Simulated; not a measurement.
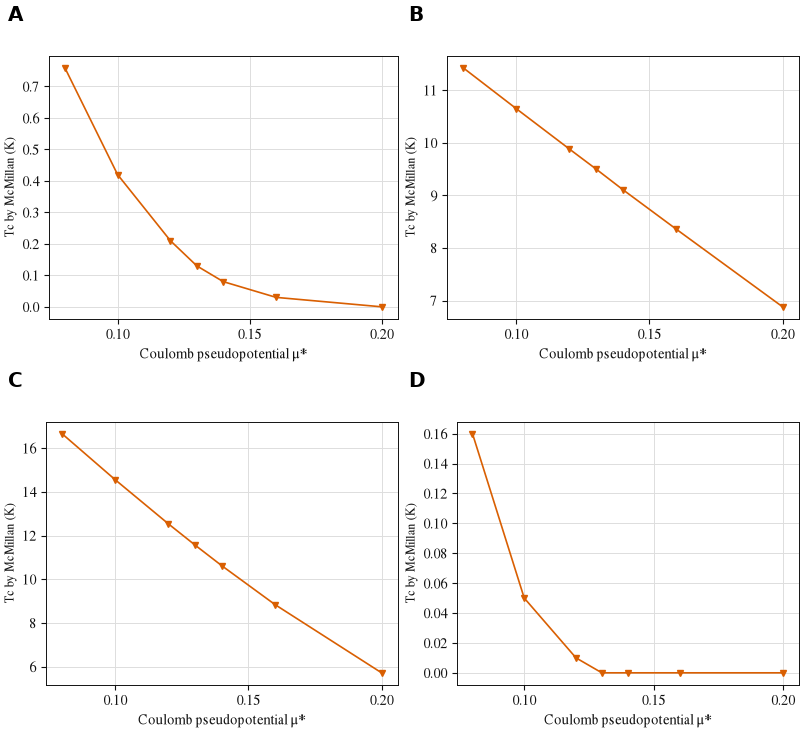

Each panel shows the Tc by McMillan against Coulomb pseudopotential μ* for one of these solids: AlRu, Pm-3m (No. 221), 13.5 Å³/atom; MoP, P-6m2 (No. 187), 14.5 Å³/atom; NbB₂, P6/mmm (No. 191), 9.3 Å³/atom; ZrRh, Pm-3m (No. 221), 17.9 Å³/atom.

Calculation: plane-wave density functional theory, PAW datasets, Methfessel-Paxton smearing 0.2 eV: electron-phonon coupling from a displaced supercell and closed forms of the transition temperature against the Coulomb pseudopotential; spin fluctuations left out. Level: PBE, no spin polarisation.

> Match the panels to the solids.

A is AlRu (Tc by McMillan from 0.00 K to 0.76 K); B is ZrRh (Tc by McMillan from 6.88 K to 11.43 K); C is NbB₂ (Tc by McMillan from 5.72 K to 16.66 K); D is MoP (Tc by McMillan from 0.00 K to 0.16 K).

For AlRu, limits of the calculation: not converged in the fine mesh; small supercell, couplings not converged in it.

For MoP, limits of the calculation: not converged in the fine mesh; small supercell, couplings not converged in it.

For NbB₂, limits of the calculation: not converged in the fine mesh; small supercell, couplings not converged in it.

For ZrRh, limits of the calculation: not converged in the fine mesh; small supercell, couplings not converged in it.

Time and hardware: 4 timed runs behind this (PBE phonon) needed 52 s to 5 min of wall time each, on 8 threads of various AMD EPYC and Intel Xeon processors. Launch command: `dft run input.yaml --threads 8 --pin off --max-ram 15360MiB --backend cpu --events-out ev --progress --plain --runs-dir out`. The hosts were shared with other jobs. The program was a development build.
